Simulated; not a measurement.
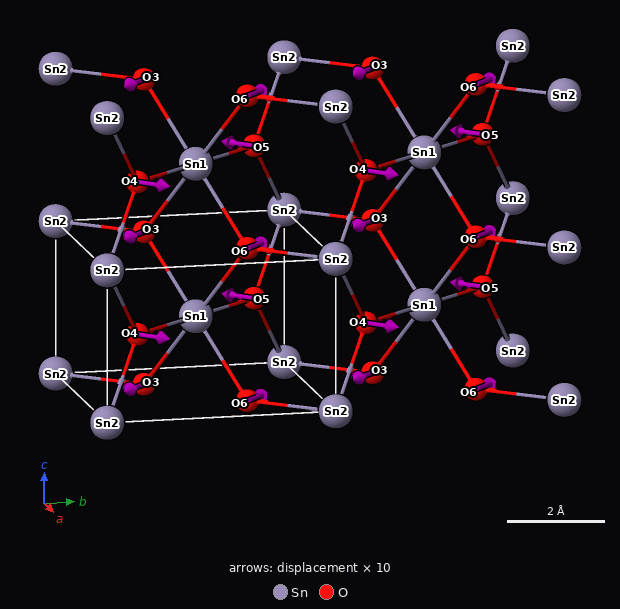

A relaxation of crystalline SnO₂ (set up in Pnnm). The starting structure is drawn; purple arrows show the displacements, magnified 10 times.

The picture is a ball-and-stick view of the cell of the calculation, repeated 1 × 2 × 2 with one cell outlined, seen slightly off an axis.

Case: the database's cell, atoms relaxed.

Theory: DFT r2SCAN, scalar-relativistic, plane waves, PAW.

The input:
```yaml
crystal:
  lattice:
    - [4.788004, 0.0, 0.0]
    - [0.0, 4.866582, 0.0]
    - [0.0, 0.0, 3.240898]
  atoms:
    - { symbol: Sn, position: [0.5, 0.5, 0.5] }
    - { symbol: Sn, position: [0.0, 0.0, 0.0] }
    - { symbol: O, position: [0.291855, 0.321042, 0.0] }
    - { symbol: O, position: [0.791855, 0.178958, 0.5] }
    - { symbol: O, position: [0.208145, 0.821042, 0.5] }
    - { symbol: O, position: [0.708145, 0.678958, 0.0] }
basis:
  ecutwfc: 500
kpoints:
  mp_grid: { grid: [6, 6, 8] }
hamiltonian:
  xc: r2scan
scf:
  occupations: { method: gaussian, width: 0.02 }
output:
  forces: true
  stress: true
  eigenvalues: true
  write_density: true
  write_potential: true
  elf: true
  volumetric_format: npy
relax:
  adjacent_minimum: "off"
  f_tol: 0.01
  max_steps: 40
```

Launched with:
```bash
dft run input.yaml --threads 1 --pin off --max-ram 2560MiB --backend cpu --events-out ev --progress --plain --runs-dir out
```

> Which element moves most?

Oxygen: up to 0.087 Å, against 0.000 Å for tin.

> What happened in the run?

The largest moves, 0.087 Å, are those of O3, O4, O5 and O6. O5 goes along [−1 −1 0]. Sn stays in place. The cell stays as it was. The space group, which depends on the tolerance, stays Pnnm (No. 58). After 2 accepted moves (3 points after the start) the energy has fallen by 3.5 meV per atom. Largest force component: 0.13 eV/Å at the start, 0.0057 eV/Å at the end. 1 step only repeated the SCF at the same geometry. The run took 68 s on 1 thread of Intel(R) Xeon(R) 6975P-C (Granite Rapids), on a shared host, peak memory 0.71 GiB.
